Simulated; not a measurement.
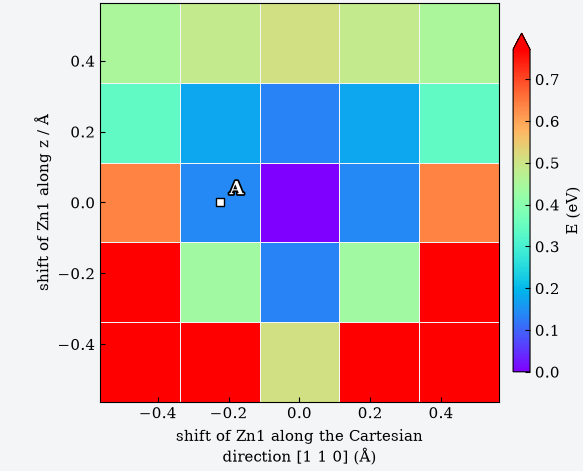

ZnS (F-43m, No. 216; 2 atoms in the cell). Atom Zn1 is moved over a plane while all other atoms and the cell stay fixed (its periodic images move with it) (x, y and z along the cube axes). The first coordinate is: shift of Zn1 along the Cartesian direction [1 1 0]; the second: shift of Zn1 along z. The scan uses a 5 × 5 grid; 13 points were computed and 12 follow by symmetry. Points are written as (first, second). Energies: eV per cell, counted from the lowest grid point. The reference cell is the one listed in the database, not relaxed at this level. The cutoff is low, so the map carries basis-set noise. The k-mesh is coarse, so small energy differences aren't converged. Level of theory: DFT LDA, scalar-relativistic, plane waves, PAW. Settings: cutoff 350 eV, k-mesh 6×6×6 (coarse), gaussian smearing 0.05 eV, no spin polarisation.

In the figure: one coloured cell a grid point, one colour for all values above the top of the scale, the point A.

Question: Is A at rest? If not, where is it pushed?

Answer: A, at (−0.225 Å, 0.000 Å), is not a stationary point. The computed force is 1.4 eV/Å in the plane, pointing up and right in the picture (components 1.3 and 0.6 eV/Å).
